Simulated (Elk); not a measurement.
Density-of-states calculation, with input and output: YTe

- system: YTe (Fm-3m, 2 atoms in the cell)
- method: DFT, LDA (Perdew-Wang), all-electron APW+lo, core hole, Dirac cores, scalar-relativistic bands, no spin polarisation (Elk 11.2.3 (patched build))

The structure derives from an entry of the Crystallography Open Database. It belongs to a series of runs on one base structure; here: hole of 1 electron in 3p1/2 of atom 1 (Y).

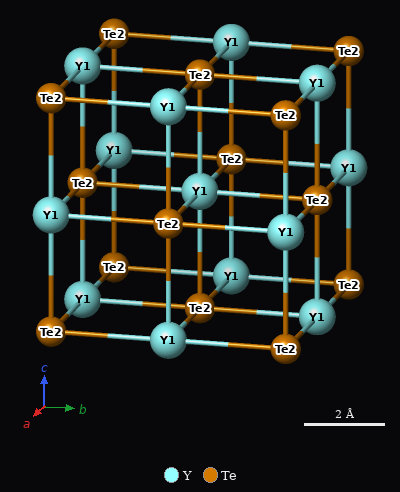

*The input geometry (ball-and-stick view of the cell 4 times as large as that of the calculation, set on its symmetry axes, seen slightly off an axis; atoms are numbered from 1 in the order of the input).*

### The input (elk.in)
```
tasks
  0
  10

xctype
  3

rgkmax
  7.0

gmaxvr
  12.0

lmaxapw
  8

lmaxo
  6

lmaxi
  3

nrmtscf
  1.5

nempty
  10

epspot
  1e-06

epsengy
  1e-05

maxscl
  120

lradstp
  4

swidth
  0.003

sppath
  './'

avec
  0.00000000000 5.74476741886 5.74476741886
  5.74476741886 0.00000000000 5.74476741886
  5.74476741886 5.74476741886 0.00000000000

atoms
  2
  'Y_h1.in'
  1
  0.500000000000 0.500000000000 0.500000000000   0.000 0.000 0.000
  'Te.in'
  1
  0.000000000000 0.000000000000 0.000000000000   0.000 0.000 0.000

ngridk
  7 7 7

wplot
  150 100 1
  -0.45 0.75
```

Machine: 1 thread of Arm Neoverse V2, 24 GiB of memory available, shared host.

Launch command:
```bash
OMP_NUM_THREADS=1 elk
```

### Standard output
```
┌─────────────────────────────────┐
│ Elk code version 11.2.3 started │
└─────────────────────────────────┘

┌──────────────────┐
│ Current task : 0 │
└──────────────────┘

Info(findsymcrys): atomic basis shift (lattice) :
  0.5000000000      0.5000000000      0.5000000000
See GEOMETRY.OUT for new atomic positions

Warning(gndstate): core states of species 2 leak from the muffin-tin :   0.2108046561E-03

┌───────────────────┐
│ Current task : 10 │
└───────────────────┘

Info(writedos):
 Total density of states written to TDOS.OUT

 Partial density of states written to PDOS_Sss_Aaaaa.OUT
 for all species and atoms

 Spin-quantisation axis :    0.000000000       0.000000000       1.000000000

 Eigenvalues of a random matrix symmetrised with the site
 symmetries in the Yₗₘ basis written to ELMIREP.OUT for all
 species and atoms. Degenerate eigenvalues correspond to
 irreducible representations of each site symmetry group

 Interstitial density of states written to IDOS.OUT

 Fermi energy is at zero in plots

 DOS units are states/Hartree/unit cell

┌──────────────────┐
│ Elk code stopped │
└──────────────────┘
```

### INFO.OUT (set-up, first and last loops)
```
┌─────────────────────────┐
│ Elk code version 11.2.3 │
└─────────────────────────┘

All units are atomic (Hartree, Bohr, etc.)

┌─────────────────────────────────────────────────┐
│ Ground-state run starting from atomic densities │
└─────────────────────────────────────────────────┘

Lattice vectors :
   0.000000000       5.744767419       5.744767419
   5.744767419       0.000000000       5.744767419
   5.744767419       5.744767419       0.000000000

Reciprocal lattice vectors :
 -0.5468615915      0.5468615915      0.5468615915
  0.5468615915     -0.5468615915      0.5468615915
  0.5468615915      0.5468615915     -0.5468615915

Unit cell volume      :    379.1816810
Brillouin zone volume :   0.6541724610

Muffin-tin inner radius fraction :   0.1000000000E-01

Nuclei treated as point charges

Species : 1 (Y_h1)
 parameters loaded from : Y_h1.in
 name : yttrium
 nuclear charge    :   -39.00000000
 electronic charge :    39.00000000
 atomic mass :    162065.4503
 muffin-tin radius :    2.720000000
 number of radial points in muffin-tin :    897
 inner part over the whole radius :   0.9331542976E-02
 number on inner part of muffin-tin    :    641
 approximate nuclear radius :   0.8135895711E-04
 number of mesh points to nuclear radius :    326
 atomic positions (lattice), magnetic fields (Cartesian) :
  1 :   0.00000000  0.00000000  0.00000000    0.00000000  0.00000000  0.00000000

Species : 2 (Te)
 parameters loaded from : Te.in
 name : tellurium
 nuclear charge    :   -52.00000000
 electronic charge :    52.00000000
 atomic mass :    232600.5708
 muffin-tin radius :    2.720000000
 number of radial points in muffin-tin :    897
 inner part over the whole radius :   0.9640587528E-02
 number on inner part of muffin-tin    :    645
 approximate nuclear radius :   0.8944870508E-04
 number of mesh points to nuclear radius :    337
 atomic positions (lattice), magnetic fields (Cartesian) :
  1 :   0.50000000  0.50000000  0.50000000    0.00000000  0.00000000  0.00000000

Total number of atoms per unit cell :    2
Total muffin-tin volume :    168.5874793
 ratio of muffin-tin to unit cell volume :   0.4446087131

Spin treatment :
 spin-unpolarised

Number of Bravais lattice symmetries :   48
Number of crystal symmetries         :   48
Crystal has inversion symmetry
Real symmetric eigensolver will be used

k-point grid :      7     7     7
k-point offset :    0.000000000       0.000000000       0.000000000
k-point set is reduced with full crystal symmetry group
Total number of k-points :       20

Muffin-tin radius times maximum |G+k| :    7.000000000
 using average radius
Maximum |G+k| for APW functions       :    2.573529412
Maximum (1/2)|G+k|²                   :    3.311526817
Maximum |G| for potential and density :    12.00000000
Constant for pseudocharge density :    8
 order of it for each species :   15  15
 order of it for pair densities of each species (exact exchange by exxq0 0: 15) :   10  10
Radial integration step length :    4

G-vector grid sizes :     32    32    32
Number of G-vectors :    11017

Maximum angular momentum used for
 APW functions            :    8
 outer part of muffin-tin :    6
 inner part of muffin-tin :    3

Total nuclear charge    :   -91.00000000
Total core charge       :    63.00000000
Total valence charge    :    28.00000000
Total excess charge     :    0.000000000
Total electronic charge :    91.00000000

Effective Wigner radius, rₛ :   0.9982495322

Number of empty states         :     20
Total number of valence states :     35
Total number of core states    :     64

Third-order local-orbitals added for an l without core states : T
Total number of local-orbitals :     28

Exchange-correlation functional :      3     0     0
 Perdew-Wang/Ceperley-Alder, Phys. Rev. B 45, 13244 (1992)
 gradient requirement :    0
 local density approximation (LDA)

Smearing type :    3
 Fermi-Dirac
Smearing width :   0.3000000000E-02
Effective electronic temperature (K) :    947.3250744

Mixing type :    3
 Broyden mixing, J. Phys. A: Math. Gen. 17, L317 (1984)

Kohn-Sham potential initialised from atomic data

┌──────────────────────────────┐
│ Self-consistent loop started │
└──────────────────────────────┘

┌─────────────────┐
│ Loop number : 1 │
└─────────────────┘

Energies :
 Fermi                       :     0.15813997136405
 sum of occupied eigenvalues :     -6143.8534189791
 electron kinetic            :      10653.104728974
 core electron kinetic       :      10418.616147105
 Coulomb                     :     -20540.706985798
 Coulomb potential           :     -16426.292640453
 nuclear-nuclear             :     -1035.3334222083
 electron-nuclear            :     -22606.172652430
 Hartree                     :      3100.7990888398
 Madelung                    :     -12327.560665572
 xc potential                :     -370.66550749983
 exchange                    :     -266.60941767543
 correlation                 :     -8.5550500299773
 electron entropic           :    -0.20861543340501E-02
 total energy                :     -10162.768810684

Charges :
 core                        :    63.00000000
 valence                     :    28.00000000
 interstitial                :    3.541353881
 muffin-tins (core leakage)
  species : 1 (Y_h1)
   atom 1                    :    37.00787725     (  0.6297091026E-06)
  species : 2 (Te)
   atom 1                    :    50.45076887     (  0.2198477116E-03)
 total in muffin-tins        :    87.45864612
 total calculated charge     :    90.99974604
 total charge                :    91.00000000
 error                       :   0.2539587867E-03

┌─────────────────┐
│ Loop number : 2 │
└─────────────────┘

Energies :
 Fermi                       :     0.15910440772945
 sum of occupied eigenvalues :     -6143.7981526402
 electron kinetic            :      10653.202079223
 core electron kinetic       :      10418.666340751
 Coulomb                     :     -20540.743741740
 Coulomb potential           :     -16426.283494944
 nuclear-nuclear             :     -1035.3334222083
 electron-nuclear            :     -22606.255543533
 Hartree                     :      3100.8452240007
 Madelung                    :     -12327.601994268
 xc potential                :     -370.71673691869
 exchange                    :     -266.61126448071
 correlation                 :     -8.5550983318319
 electron entropic           :    -0.20872629682249E-02
 total energy                :     -10162.710112593

Charges :
 core                        :    63.00000000
 valence                     :    28.00000000
 interstitial                :    3.540539973
 muffin-tins (core leakage)
  species : 1 (Y_h1)
   atom 1                    :    37.00873930     (  0.6287387322E-06)
  species : 2 (Te)
   atom 1                    :    50.45072073     (  0.2197171725E-03)
 total in muffin-tins        :    87.45946003
 total calculated charge     :    90.99974619
 total charge                :    91.00000000
 error                       :   0.2538091315E-03

RMS change in Kohn-Sham potential (target) :   0.3688260644E-01 (  0.1000000000E-05)
Absolute change in total energy (target)   :   0.5869809063E-01 (  0.1000000000E-04)

[... loops left out ...]

┌──────────────────┐
│ Loop number : 16 │
└──────────────────┘

Energies :
 Fermi                       :     0.27301804133826
 sum of occupied eigenvalues :     -6135.1760371137
 electron kinetic            :      10655.476080593
 core electron kinetic       :      10419.349027858
 Coulomb                     :     -20542.528704471
 Coulomb potential           :     -16425.683208015
 nuclear-nuclear             :     -1035.3334222083
 electron-nuclear            :     -22610.447039935
 Hartree                     :      3103.2517576716
 Madelung                    :     -12329.687100463
 xc potential                :     -364.96890969153
 exchange                    :     -266.70488070783
 correlation                 :     -8.5576490903469
 electron entropic           :    -0.21415610631060E-02
 total energy                :     -10162.317295237

Charges :
 core                        :    63.00000000
 valence                     :    28.00000000
 interstitial                :    3.498703000
 muffin-tins (core leakage)
  species : 1 (Y_h1)
   atom 1                    :    37.04345923     (  0.5747281122E-06)
  species : 2 (Te)
   atom 1                    :    50.45783777     (  0.2108046542E-03)
 total in muffin-tins        :    87.50129700
 total calculated charge     :    90.99975683
 total charge                :    91.00000000
 error                       :   0.2431683577E-03

RMS change in Kohn-Sham potential (target) :   0.4198734720E-08 (  0.1000000000E-05)
Absolute change in total energy (target)   :   0.2991015208E-05 (  0.1000000000E-04)

Convergence targets achieved

┌──────────────────┐
│ Loop number : 17 │
└──────────────────┘

Energies :
 Fermi                       :     0.27301803907568
 sum of occupied eigenvalues :     -6135.1760372346
 electron kinetic            :      10655.476080410
 core electron kinetic       :      10419.349027750
 Coulomb                     :     -20542.528704415
 Coulomb potential           :     -16425.683207987
 nuclear-nuclear             :     -1035.3334222083
 electron-nuclear            :     -22610.447039864
 Hartree                     :      3103.2517576565
 Madelung                    :     -12329.687100422
 xc potential                :     -364.96890965783
 exchange                    :     -266.70488070678
 correlation                 :     -8.5576490903802
 electron entropic           :    -0.21415610689271E-02
 total energy                :     -10162.317295363

Charges :
 core                        :    63.00000000
 valence                     :    28.00000000
 interstitial                :    3.498702995
 muffin-tins (core leakage)
  species : 1 (Y_h1)
   atom 1                    :    37.04345923     (  0.5747292988E-06)
  species : 2 (Te)
   atom 1                    :    50.45783777     (  0.2108046561E-03)
 total in muffin-tins        :    87.50129701
 total calculated charge     :    90.99975683
 total charge                :    91.00000000
 error                       :   0.2431683631E-03

┌──────────────────────────────┐
│ Self-consistent loop stopped │
└──────────────────────────────┘

Warning : core states of species 2 leak from the muffin-tin :   0.2108046561E-03

Wrote STATE.OUT
```

### File LINENGY.OUT
```
Species : 1 (Y_h1), atom : 1
 APW functions :
  l = 0, energy derivative = 0 :   0.1500000000
  l = 1, energy derivative = 0 :   0.1500000000
  l = 2, energy derivative = 0 :   0.1500000000
  l = 3, energy derivative = 0 :   0.1500000000
  l = 4, energy derivative = 0 :   0.1500000000
  l = 5, energy derivative = 0 :   0.1500000000
  l = 6, energy derivative = 0 :   0.1500000000
  l = 7, energy derivative = 0 :   0.1500000000
  l = 8, energy derivative = 0 :   0.1500000000
 local-orbital functions :
  l.o. = 1, l = 0, energy derivative = 0 :   0.1500000000
  l.o. = 1, l = 0, energy derivative = 1 :   0.1500000000
  l.o. = 2, l = 1, energy derivative = 0 :   0.1500000000
  l.o. = 2, l = 1, energy derivative = 1 :   0.1500000000
  l.o. = 3, l = 2, energy derivative = 0 :   0.1500000000
  l.o. = 3, l = 2, energy derivative = 1 :   0.1500000000
  l.o. = 4, l = 0, energy derivative = 0 :   0.1500000000
  l.o. = 4, l = 0, energy derivative = 0 :   -1.500143749
  l.o. = 5, l = 1, energy derivative = 0 :   0.1500000000
  l.o. = 5, l = 1, energy derivative = 0 :  -0.7224065382

Species : 2 (Te), atom : 1
 APW functions :
  l = 0, energy derivative = 0 :   0.1500000000
  l = 1, energy derivative = 0 :   0.1500000000
  l = 2, energy derivative = 0 :   0.1500000000
  l = 3, energy derivative = 0 :   0.1500000000
  l = 4, energy derivative = 0 :   0.1500000000
  l = 5, energy derivative = 0 :   0.1500000000
  l = 6, energy derivative = 0 :   0.1500000000
  l = 7, energy derivative = 0 :   0.1500000000
  l = 8, energy derivative = 0 :   0.1500000000
 local-orbital functions :
  l.o. = 1, l = 0, energy derivative = 0 :   0.1500000000
  l.o. = 1, l = 0, energy derivative = 1 :   0.1500000000
  l.o. = 2, l = 1, energy derivative = 0 :   0.1500000000
  l.o. = 2, l = 1, energy derivative = 1 :   0.1500000000
  l.o. = 3, l = 2, energy derivative = 0 :   0.1500000000
  l.o. = 3, l = 2, energy derivative = 1 :   0.1500000000
  l.o. = 4, l = 2, energy derivative = 0 :   0.1500000000
  l.o. = 4, l = 2, energy derivative = 0 :   -1.109441377
  l.o. = 5, l = 0, energy derivative = 0 :   0.1500000000
  l.o. = 5, l = 0, energy derivative = 0 :  -0.4612886593E-01
```

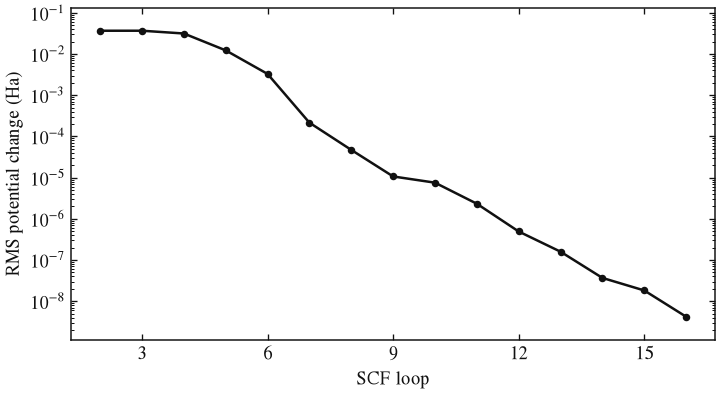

*Convergence of the self-consistent field: RMS potential change against the SCF loop.*

The residual falls almost steadily, with no more than small rises.

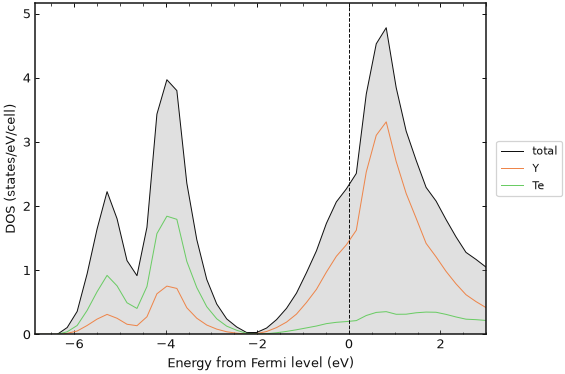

*Density of states (resolved by atom and angular momentum inside the muffin-tin spheres), with energies from the Fermi level.*

### Summary

```csv
quantity,value
outcome,converged
space group (tolerance 0.01 Å),Fm-3m (225)
total energy,−10162.317295 hartree
Fermi energy,0.273018 hartree
wall time,11 s
peak memory,0.05 GiB
```

### Remarks

Warnings of the run: core states of species 2 leak from the muffin-tin.
